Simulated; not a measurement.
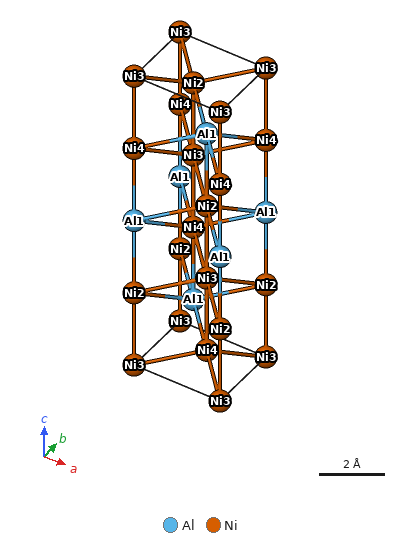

**Figure 1.** The structure as given in the input (ball-and-stick view of the cell 3 times as large as that of the calculation, set on its symmetry axes, seen at an oblique angle; atoms are numbered from 1 in the order of the input).

**What a change does: single-point calculation on AlNi3**

System: AlNi3 (R-3m, 4 atoms in the cell).
Method of the first run: DFT PBE, scalar-relativistic, plane waves, PAW, PAW set soft_1, no spin polarisation.

The structure derives from a Materials Project entry. Text and figures count atoms from 1; the logs count them from 0 in places.

**The input, the first run**
```yaml
crystal:
  lattice:
    - [-0.1146347657, 2.8047565514, 2.8047565514]
    - [2.8047565514, -0.1146347657, 2.8047565514]
    - [2.8047565514, 2.8047565514, -0.1146347657]
  atoms:
    - { symbol: Al, position: [0.5, 0.5, 0.5] }
    - { symbol: Ni, position: [0.25, 0.25, 0.25] }
    - { symbol: Ni, position: [0.0, 0.0, 0.0] }
    - { symbol: Ni, position: [0.75, 0.75, 0.75] }
basis:
  ecutwfc: 520.0
kpoints:
  mp_grid: { grid: [14, 14, 14] }
hamiltonian:
  xc: pbe
  pseudopotentials: { kind: paw, paw: { folder: soft_1 } }
scf:
  occupations: { method: gaussian, width: 0.15 }
output:
  forces: true
  stress: true
  eigenvalues: true
```

Launched with:
```bash
dft run input.yaml --threads 4 --pin off --max-ram 8192MiB --backend cpu --events-out ev --progress --plain --runs-dir out
```

Hardware: 4 threads of Arm Neoverse N1, 98 GiB of memory available, shared host.

**Output, shortened to warnings, some set-up lines, iterations and results (the first run)**
```
Basis set: ecut = 520 eV, 1295 PW (Γ), exchange–correlation on 60×60×60 points (8 copies of the dense FFT grid, shifted against one another)
Symmetry: 12 space group operations
k-points: 288 of 2744
Initial density: superposition of atomic densities (chi_scale 0.1, normalization cell, long waves kept (reshape's long-wave potential 0.00 eV rms))
[...]
SCF iter   1: F=—  HF=-18058.735027 eV  |F-HF|=—  |Δ(HF+E_count)|=         —  Δρ=8.83e-2  dr2=3.06e0  ethr=3.10e-3  ⟨swp⟩=5.1  Hψ=36519  notcnv=0
SCF iter   2: F=—  HF=-18058.325241 eV  |F-HF|=—  |Δ(HF+E_count)|=   4.10e-1  Δρ=3.36e-2  dr2=7.32e-1  ethr=3.10e-3  ⟨swp⟩=2.1  Hψ=13798  notcnv=0  defer=379
SCF iter   3: F=—  HF=-18058.142835 eV  |F-HF|=—  |Δ(HF+E_count)|=   1.82e-1  Δρ=1.78e-2  dr2=2.12e-1  ethr=1.28e-3  ⟨swp⟩=2.0  Hψ=11048  notcnv=0  defer=379
SCF iter   4: F=—  HF=-18058.088064 eV  |F-HF|=—  |Δ(HF+E_count)|=   5.48e-2  Δρ=5.22e-3  dr2=1.07e-2  ethr=3.72e-4  ⟨swp⟩=2.1  Hψ=13996  notcnv=0  defer=357
SCF iter   5: F=—  HF=-18058.085113 eV  |F-HF|=—  |Δ(HF+E_count)|=   2.95e-3  Δρ=1.80e-3  dr2=1.45e-3  ethr=1.88e-5  ⟨swp⟩=2.3  Hψ=12906  notcnv=0  defer=354
SCF iter   6: F=—  HF=-18058.085109 eV  |F-HF|=—  |Δ(HF+E_count)|=   3.70e-6  Δρ=3.58e-4  dr2=4.27e-5  ethr=2.54e-6  ⟨swp⟩=2.4  Hψ=15763  notcnv=0  defer=354
SCF iter   7: F=—  HF=-18058.085094 eV  |F-HF|=—  |Δ(HF+E_count)|=   1.56e-5  Δρ=1.97e-4  dr2=1.14e-5  ethr=7.50e-8  ⟨swp⟩=2.1  Hψ=16972  notcnv=0  defer=354
SCF iter   8: F=—  HF=-18058.085093 eV  |F-HF|=—  |Δ(HF+E_count)|=   9.99e-7  Δρ=5.23e-5  dr2=1.02e-6  ethr=2.00e-8  ⟨swp⟩=1.9  Hψ=12446  notcnv=0  defer=354
SCF iter   9: F=-18058.085093 eV  HF=-18058.085093 eV  |F-HF|=4.31e-8  |Δ(HF+E_count)|=   1.15e-7  Δρ=1.06e-5  dr2=4.33e-8  ethr=1.75e-10  ⟨swp⟩=8.2  Hψ=45512  notcnv=0
SCF 1 converged in 9 iterations: F = -18058.085093 eV  dr2 = 4.33e-8
SCF converged after 9 iterations
Free energy (F): -18058.085093 eV
Harris-Foulkes:  -18058.085093 eV  (|F-HF|=4.31e-8)
Internal energy: -18058.050666 eV  (E = F + TS)
E sigma→0 (E₀):  -18058.067879 eV
Entropy (-TS):   -0.034427 eV (-8.607 meV/atom)
Fermi energy:    15.054769 eV
--- Per-component energies (eV) ---
  E_band       = -972.705802
  E_kinetic    = 1045.996090
  E_local      = -10048.235734  (includes V_loc(G=0)·N_el)
  E_nonlocal   = -339.559921
  E_hartree    = 5324.156998
  E_xc         = -376.937237
  E_vxc        = -466.882388  (∫ρ·V_xc dr)
  E_paw        = -5445.863351  (= ΣΔE_a)
  E_vpaw       = -1812.346108  (= ΣTr[D̂ρ^β])
  E_aug_tail   = 0.001184  (compensation charges beyond the density's cutoff)
  E_ewald      = -8217.608694
  E_smearing   = -0.034427  (= −TS)
  E_closure    = -0.000000  (closes the sum)
  Σ components = -18058.085093   (vs F -18058.085093, Δ=0.00e0)
--- Forces (eV/Å), atoms counted from 1 ---
  atom   1  Al     0.00000000     0.00000000     0.00000000
  atom   2  Ni     0.05521458     0.05521458     0.05521458
  atom   3  Ni     0.00000000    -0.00000000     0.00000000
  atom   4  Ni    -0.05521458    -0.05521458    -0.05521458
  max |Σ_I F_I| component: 2.78e-17 eV/Å
--- Stress (GPa, compression-positive) ---
       -3.595771       5.716706       5.716706
        5.716706      -3.595771       5.716706
        5.716706       5.716706      -3.595771
  P = ⅓ Tr σ = -3.5958 GPa (-35.958 kbar)
```

For the second run the input was changed thus:
```diff
-    - [-0.1146347657, 2.8047565514, 2.8047565514]
-    - [2.8047565514, -0.1146347657, 2.8047565514]
-    - [2.8047565514, 2.8047565514, -0.1146347657]
+    - [-0.1156184699, 2.8288247367, 2.8288247367]
+    - [2.8288247367, -0.1156184699, 2.8288247367]
+    - [2.8288247367, 2.8288247367, -0.1156184699]
```

How does the second run compare with the first run?

With the same functional and potentials, the second run lies 10.6 meV per atom higher. The pressure goes from −3.60 to −7.47 GPa. The volume per atom goes from 11.71 to 12.01 Å³. The cell is scaled evenly with the atoms at fixed fractional positions, so −ΔP/Δ ln V estimates the bulk modulus midway between the two volumes: about 150 GPa. The number of SCF iterations is the same. The plane waves at Γ go from 1295 to 1301.

**Output, shortened to warnings, some set-up lines, iterations and results (the second run)**
```
Basis set: ecut = 520 eV, 1301 PW (Γ), exchange–correlation on 60×60×60 points (8 copies of the dense FFT grid, shifted against one another)
Symmetry: 12 space group operations
k-points: 288 of 2744
Initial density: superposition of atomic densities (chi_scale 0.1, normalization cell, long waves kept (reshape's long-wave potential 0.00 eV rms))
[...]
SCF iter   1: F=—  HF=-18058.749986 eV  |F-HF|=—  |Δ(HF+E_count)|=         —  Δρ=9.45e-2  dr2=3.55e0  ethr=3.10e-3  ⟨swp⟩=5.0  Hψ=37441  notcnv=0
SCF iter   2: F=—  HF=-18058.294345 eV  |F-HF|=—  |Δ(HF+E_count)|=   4.56e-1  Δρ=3.53e-2  dr2=8.13e-1  ethr=3.10e-3  ⟨swp⟩=2.9  Hψ=17053  notcnv=0  defer=380
SCF iter   3: F=—  HF=-18058.102689 eV  |F-HF|=—  |Δ(HF+E_count)|=   1.92e-1  Δρ=1.77e-2  dr2=2.24e-1  ethr=1.43e-3  ⟨swp⟩=2.0  Hψ=11024  notcnv=0  defer=380
SCF iter   4: F=—  HF=-18058.046177 eV  |F-HF|=—  |Δ(HF+E_count)|=   5.65e-2  Δρ=5.28e-3  dr2=1.15e-2  ethr=3.92e-4  ⟨swp⟩=2.1  Hψ=14000  notcnv=0  defer=354
SCF iter   5: F=—  HF=-18058.042779 eV  |F-HF|=—  |Δ(HF+E_count)|=   3.40e-3  Δρ=1.93e-3  dr2=1.71e-3  ethr=2.02e-5  ⟨swp⟩=2.1  Hψ=11094  notcnv=0  defer=353
SCF iter   6: F=—  HF=-18058.042788 eV  |F-HF|=—  |Δ(HF+E_count)|=   8.87e-6  Δρ=3.83e-4  dr2=5.18e-5  ethr=2.99e-6  ⟨swp⟩=2.2  Hψ=13777  notcnv=0  defer=353
SCF iter   7: F=—  HF=-18058.042758 eV  |F-HF|=—  |Δ(HF+E_count)|=   3.00e-5  Δρ=1.87e-4  dr2=9.90e-6  ethr=9.08e-8  ⟨swp⟩=2.1  Hψ=17228  notcnv=0  defer=353
SCF iter   8: F=—  HF=-18058.042755 eV  |F-HF|=—  |Δ(HF+E_count)|=   3.14e-6  Δρ=5.47e-5  dr2=1.13e-6  ethr=1.74e-8  ⟨swp⟩=1.9  Hψ=12180  notcnv=0  defer=353
SCF iter   9: F=-18058.042755 eV  HF=-18058.042755 eV  |F-HF|=4.15e-8  |Δ(HF+E_count)|=   1.27e-7  Δρ=1.05e-5  dr2=4.38e-8  ethr=1.75e-10  ⟨swp⟩=8.2  Hψ=45392  notcnv=0
SCF 1 converged in 9 iterations: F = -18058.042755 eV  dr2 = 4.38e-8
SCF converged after 9 iterations
Free energy (F): -18058.042755 eV
Harris-Foulkes:  -18058.042755 eV  (|F-HF|=4.15e-8)
Internal energy: -18058.007030 eV  (E = F + TS)
E sigma→0 (E₀):  -18058.024892 eV
Entropy (-TS):   -0.035725 eV (-8.931 meV/atom)
Fermi energy:    14.571938 eV
--- Per-component energies (eV) ---
  E_band       = -996.923719
  E_kinetic    = 1043.950489
  E_local      = -10162.477659  (includes V_loc(G=0)·N_el)
  E_nonlocal   = -339.423834
  E_hartree    = 5369.572809
  E_xc         = -376.026454
  E_vxc        = -465.653487  (∫ρ·V_xc dr)
  E_paw        = -5445.911894  (= ΣΔE_a)
  E_vpaw       = -1812.473146  (= ΣTr[D̂ρ^β])
  E_aug_tail   = 0.001209  (compensation charges beyond the density's cutoff)
  E_ewald      = -8147.691698
  E_smearing   = -0.035725  (= −TS)
  E_closure    = -0.000000  (closes the sum)
  Σ components = -18058.042755   (vs F -18058.042755, Δ=0.00e0)
--- Forces (eV/Å), atoms counted from 1 ---
  atom   1  Al    -0.00000000     0.00000000    -0.00000000
  atom   2  Ni     0.05162657     0.05162657     0.05162657
  atom   3  Ni    -0.00000000    -0.00000000    -0.00000000
  atom   4  Ni    -0.05162657    -0.05162657    -0.05162657
  max |Σ_I F_I| component: 2.78e-17 eV/Å
--- Stress (GPa, compression-positive) ---
       -7.466593       5.239697       5.239697
        5.239697      -7.466593       5.239697
        5.239697       5.239697      -7.466593
  P = ⅓ Tr σ = -7.4666 GPa (-74.666 kbar)
```

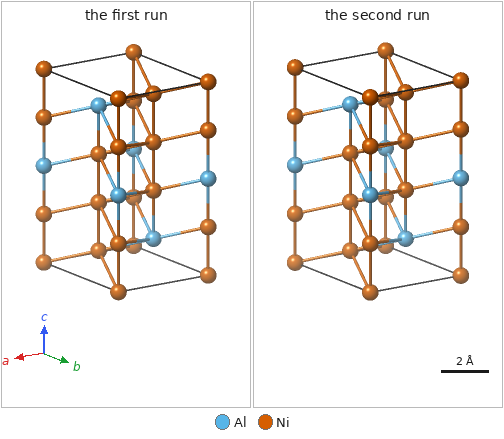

**Figure 2.** The two input geometries at one scale (ball-and-stick view of the cell 3 times as large as that of the calculation, set on its symmetry axes, seen at an oblique angle). No atom moves by more than 0.005 Å relative to the cell. The drawn cell changes as follows: a = b 4.129 → 4.164 Å (+0.9 %), c 9.517 → 9.599 Å (+0.9 %); the volume changes by +2.6 %. Among the contacts that change: Al–Ni 2.512 → 2.534 Å, Ni–Ni 2.512 → 2.534 Å, Al–Ni 2.379 → 2.400 Å, Ni–Ni 2.379 → 2.400 Å.

**The two runs side by side**

| quantity | the first run | the second run |
| --- | --- | --- |
| outcome | converged | converged |
| free energy per atom (eV) | −4514.5213 | −4514.5107 |
| energy per atom, smearing taken to zero (eV) | −4514.5170 | −4514.5062 |
| gap on the mesh (eV) | 0.00 | 0.00 |
| pressure (GPa) | −3.60 | −7.47 |
| volume per atom (Å³) | 11.71 | 12.01 |
| largest force (eV/Å) | 0.096 | 0.089 |
| SCF iterations | 9 | 9 |
| irreducible k-points | 288 | 288 |
| plane waves at Γ | 1295 | 1301 |
| wall time (shared host) | 18 s | 19 s |

For both runs: The run has no spin polarisation, so a magnetic state may lie lower. For the second run: The cell is under a tension of 7.5 GPa at this level, so it is not at its volume of zero pressure.
